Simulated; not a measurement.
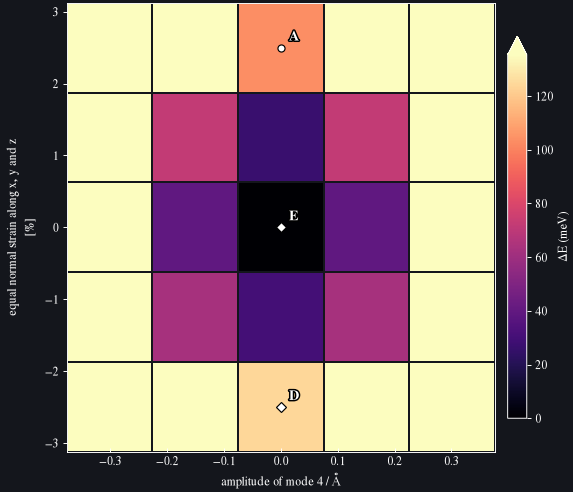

GaP (R-3m, No. 166; 4 atoms in the cell). The energy is mapped over a normal mode and a strain (zone-centre modes of the 4-atom cell of this scan) (x along [1 0 0], y along [1 2 0], z along [0 0 1] of the conventional cell). The first coordinate is: amplitude of mode 4 (69 cm⁻¹), largest displacement in the unstrained cell; the second: equal normal strain along x, y and z. Nothing is relaxed (the pattern is fixed in fractional coordinates). The grid has 5 × 5 points; 15 points were computed and 10 follow by symmetry. Points are written as (first, second). All energies are given in meV per cell relative to the lowest grid point. The band gap closes in part of the range. Theory: DFT PBEsol, scalar-relativistic, plane waves, PAW. Settings: cutoff 420 eV, k-mesh 9×9×9, gaussian smearing 0.05 eV, no spin polarisation.

The picture shows one coloured cell a grid point, one colour for all values above the top of the scale, lettered points.

Q: Is A the lowest point of the computed grid?

A: No. A lies 103 meV above the lowest grid point, which is at (0.00 Å, 0.00 %).

Q: Rank the lettered points by energy, lowest first.

A: E (0 meV), A (103 meV), D (124 meV).

PAW datasets: the set soft_1.

Cost: the run behind this (4 atoms in its input) took 15 min of wall time on one thread of Arm Neoverse N1. Command: `dft run input.yaml --threads 1 --pin off --max-ram 2048MiB --backend cpu --events-out ev --progress --plain --runs-dir out`. The host was shared with other jobs. The program was a development build.
